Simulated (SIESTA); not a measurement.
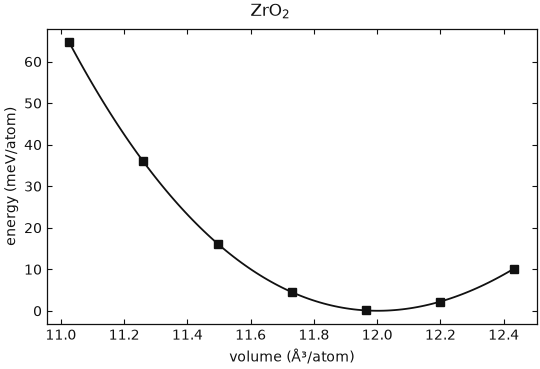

The plot gives the computed energy against volume for ZrO₂, space group P2_1/c (No. 14).

Cell as given: a = 5.149 Å, b = 5.202 Å, c = 5.323 Å, α = 90.00°, β = 99.16°, γ = 90.00°; 12 atoms.

Method: DFT in numerical atomic orbitals with pseudopotentials, no spin polarisation; energies at scaled volumes of the given cell, shape and fractions fixed, counted from the fit's minimum, third-order Birch-Murnaghan fit (SIESTA 5.4.2). Level: revPBE with D3(BJ).

```csv
setting,value
k mesh,4×4×4
occupations,Fermi–Dirac
smearing width,0.05 eV
potentials,PseudoDojo 0.4 standard NC
program settings,"basis DZP, mesh cutoff 800 Ry"
```

Tabulate the plotted points.

```csv
volume (Å³/atom),energy (meV/atom)
11.03,64.67
11.26,35.95
11.50,16.18
11.73,4.51
11.96,0.08
12.20,2.20
12.43,10.18
```

Keep in mind: the atomic fractions, and in a volume scan the shape, are frozen while scaling, which makes layered, chain and framework solids too stiff.

Run time: the revPBE+D3(BJ) equation of state behind this (12 atoms in its input) took 25 min on one thread of Arm Neoverse V2. The host was shared with other jobs, which can slow a run.
